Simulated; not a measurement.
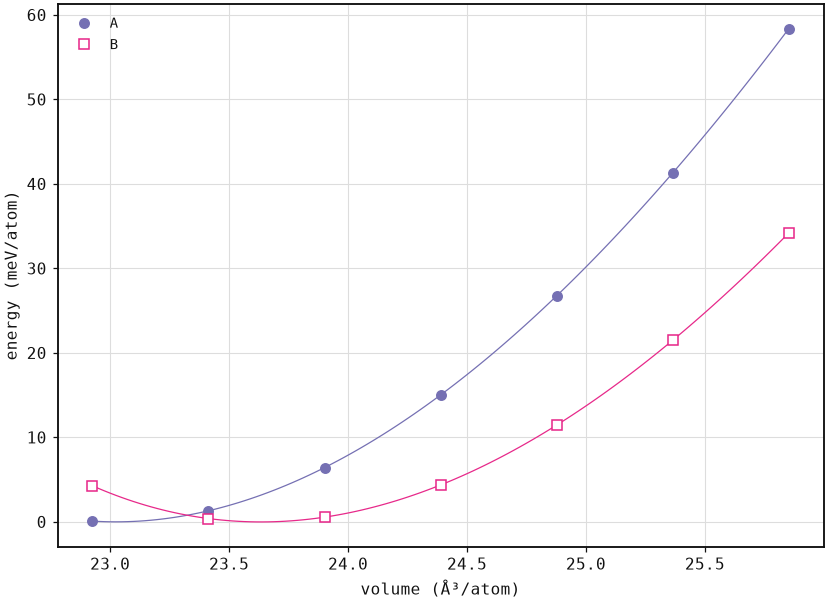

The figure compares two calculations of the energy against volume, each curve from its own zero. The first is for SnS, space group Fm-3m (No. 225).

The cell holds 2 atoms.

Calculation: all-electron LAPW DFT, no spin polarisation; energies at scaled volumes of the given cell, shape and fractions fixed, counted from the fit's minimum, third-order Birch-Murnaghan fit. Level: PBEsol.

k mesh 8×8×8; occupations Fermi–Dirac; smearing width 0.05 eV; potentials all electron LAPW, scalar relativistic; program settings basis error eV/atom 0.001.

In the second, the level changes from PBEsol to LDA.

Which of A and B is the second calculation, and what did the change do?

Answer. A. The equilibrium volume falls from 23.63 to 23.02 Å³/atom (−2.6 %) and the bulk modulus rises from 61.3 to 65.6 GPa (+7.0 %).

V0 and the bulk modulus come from third-order Birch–Murnaghan fits.

Wall times with 2 atoms in the input: LDA equation of state, 34 s; PBEsol equation of state, 35 s. They ran on one thread of Arm Neoverse V1. The times give a sense of scale, and aren't a controlled comparison. The hosts were shared, and the program was a development build.
